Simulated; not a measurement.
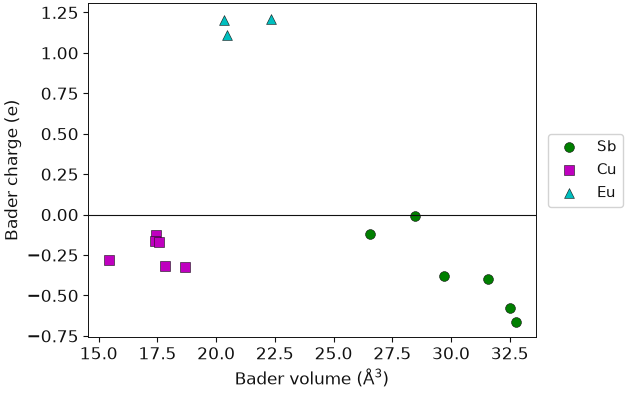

Bader charges of the atoms (positive: electrons lost), against the volumes of their basins.

System: EuCu2Sb2 (amorphous cell), 15 atoms in the cell.

```cif
data_structure
_symmetry_space_group_name_H-M 'P 1'
_symmetry_Int_Tables_number 1
_cell_length_a 7.0407
_cell_length_b 7.0407
_cell_length_c 7.0407
_cell_angle_alpha 90.000
_cell_angle_beta 90.000
_cell_angle_gamma 90.000
_cell_volume 349.02
loop_
_atom_site_label
_atom_site_type_symbol
_atom_site_fract_x
_atom_site_fract_y
_atom_site_fract_z
_atom_site_occupancy
Cu1 Cu 0.38873 0.00561 0.41438 1
Cu2 Cu 0.70281 0.81778 0.93536 1
Cu3 Cu 0.00911 0.73873 0.09074 1
Cu4 Cu 0.98123 0.99581 0.80747 1
Cu5 Cu 0.71262 0.52480 0.10813 1
Cu6 Cu 0.46610 0.41807 0.82111 1
Eu1 Eu 0.69247 0.72268 0.54986 1
Eu2 Eu 0.15666 0.26805 0.12498 1
Eu3 Eu 0.69705 0.12435 0.16772 1
Sb1 Sb 0.45705 0.39011 0.43179 1
Sb2 Sb 0.15294 0.65632 0.73883 1
Sb3 Sb 0.39846 0.72755 0.15890 1
Sb4 Sb 0.85033 0.36548 0.79765 1
Sb5 Sb 0.41344 0.02771 0.79415 1
Sb6 Sb 0.02047 0.94283 0.40500 1
```

DFT PBE, scalar-relativistic, plane waves, PAW, spin-polarised, 2×2×2 k mesh, 420 eV cutoff.

Q: What are the charges by element?

A: The Bader charges are Eu from +1.11 to +1.21 e, Cu from −0.32 to −0.13 e and Sb from −0.66 to −0.01 e. Summed over the cell, Eu gives up most (3.5 e) and Sb takes most (2.1 e).

Q: Which atoms take the most room?

A: Sb has the largest basins, 30.3 Å³ on average, and Cu the smallest, 17.4 Å³.

The run may have settled in a state above the lowest, so this need not be the ground state. The atoms aren't at rest in this cell (largest force 0.9 eV/Å), so the relaxed material can differ. Spin-orbit coupling is left out, which matters for Eu.

Time and hardware: the PBE single point behind this (15 atoms in its input) took 38 s of wall time on 8 threads of Arm Neoverse V2, with a peak memory of 2.9 GiB. Command: `dft run input.yaml --threads 8 --pin off --max-ram 14336MiB --backend cpu --events-out ev --progress --plain --runs-dir out`. The host was shared, so the time is rough. The program was a development build.
